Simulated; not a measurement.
Cell and atoms:

```
Sr Ga O F
1.0
     6.77066    0.00000    0.00000
     0.00000    6.77066    0.00000
     0.00000    0.00000   11.40207
Sr Ga O F
12 4 16 4
Direct
  0.33377 0.83377 0.00000
  0.16623 0.33377 0.00000
  0.83377 0.66623 0.00000
  0.66623 0.16623 0.00000
  0.00000 0.00000 0.25000
  0.50000 0.50000 0.25000
  0.83377 0.33377 0.50000
  0.66623 0.83377 0.50000
  0.33377 0.16623 0.50000
  0.16623 0.66623 0.50000
  0.50000 0.50000 0.75000
  0.00000 0.00000 0.75000
  0.00000 0.50000 0.25000
  0.50000 0.00000 0.25000
  0.50000 0.00000 0.75000
  0.00000 0.50000 0.75000
  0.85197 0.35197 0.14453
  0.35197 0.85197 0.35547
  0.64803 0.14803 0.35547
  0.85197 0.64803 0.35547
  0.14803 0.35197 0.35547
  0.64803 0.85197 0.14453
  0.35197 0.14803 0.14453
  0.14803 0.64803 0.14453
  0.35197 0.85197 0.64453
  0.85197 0.35197 0.85547
  0.14803 0.64803 0.85547
  0.35197 0.14803 0.85547
  0.64803 0.85197 0.85547
  0.14803 0.35197 0.64453
  0.85197 0.64803 0.64453
  0.64803 0.14803 0.64453
  0.50000 0.50000 0.00000
  0.00000 0.00000 0.00000
  0.00000 0.00000 0.50000
  0.50000 0.50000 0.50000
```

> Interpret the file: composition, symmetry and coordination.

The compound is Sr$_{3}$GaO$_{4}$F. The structure has I4/mcm (No. 140) symmetry and a body-centred tetragonal lattice. Atoms per cell: 36 (12 Sr, 4 Ga, 16 O, 4 F). Each Ga has four O in a distorted tetrahedral arrangement at 1.86 Å. Each O atom is coordinated by five Sr and one Ga (2.42 to 2.85 Å to Sr, 1.86 Å to Ga). The F atoms are each bonded to six Sr in a distorted octahedral arrangement at 2.52 to 2.85 Å. Sr takes two kinds of site: 8h with six O and two F (2.42 to 2.69 Å to O, 2.52 Å to F); 4a with eight O and two F (2.85 Å to O, 2.85 Å to F). With all bonds counted the structure is a three-dimensional framework. Leaving out the bonds to Sr, what remains is separate GaO4 groups.

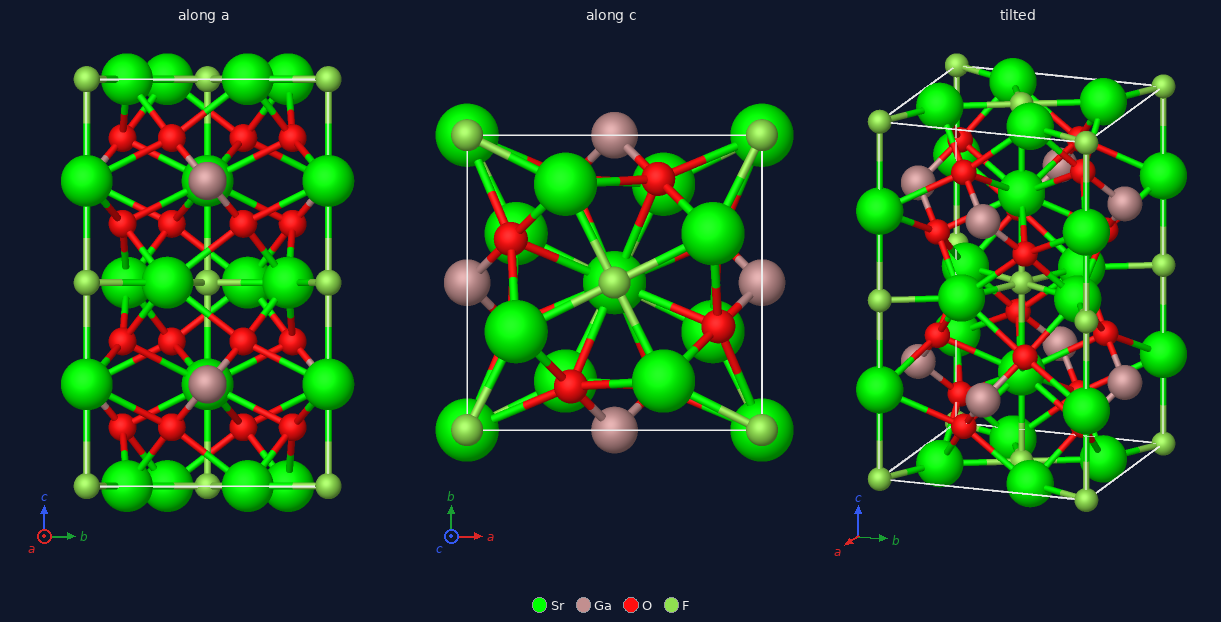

Ball-and-stick representation of a periodic structure, projected along the a axis, along the c axis and slightly off an axis. One conventional unit cell is outlined, and atoms on its boundary appear in each equivalent place.

It goes back to a structure listed in the Materials Project. Earlier steps of the study may have refined or changed the cell and positions. It was the input of a calculation with the program.
